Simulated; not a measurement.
CH$_{6}$Si$_{14}$: geometry relaxation (part 5 of 5)

The same run, continued: CH$_{6}$Si$_{14}$ (slab, 42 atoms in the cell); DFT PBE+D3(BJ), scalar-relativistic, plane waves, PAW, no spin polarisation; cutoff 420 eV, 4×4×1 k-mesh, Gaussian smearing of 0.05 eV. The structure derives from an entry of the Crystallography Open Database. The input holds or restrains some coordinates.

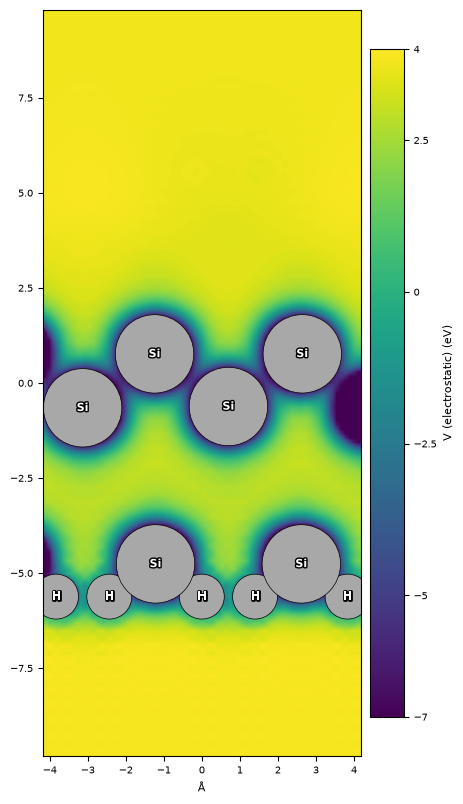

Figure 1. Electrostatic potential energy of an electron on the (100) plane of the calculation cell, a cut from vacuum to vacuum. Grey discs, where drawn, cover atomic cores. Atoms in the plane: H and Si.

Results in brief:

```csv
quantity,value
outcome,converged under the restraints of the input
electrons treated,132
free energy,−18497.9367 eV
"vacuum level above the Fermi level, top face",4.29 eV
"vacuum level above the Fermi level, bottom face",4.48 eV
Fermi energy,−0.580 eV
gap on the k-point mesh,0.61 eV
final volume,1666.14 Å³
vacuum level above the Fermi level (upper face),4.29 eV
"largest force (length of the vector) at the end, held atoms and coordinates included",0.480 eV/Å
wall time,29 min (CPU time 3.7 h)
peak memory,6.1 GiB
```

Remarks:

Notes on the run: the exchange-correlation potential is rough where the density is thin.
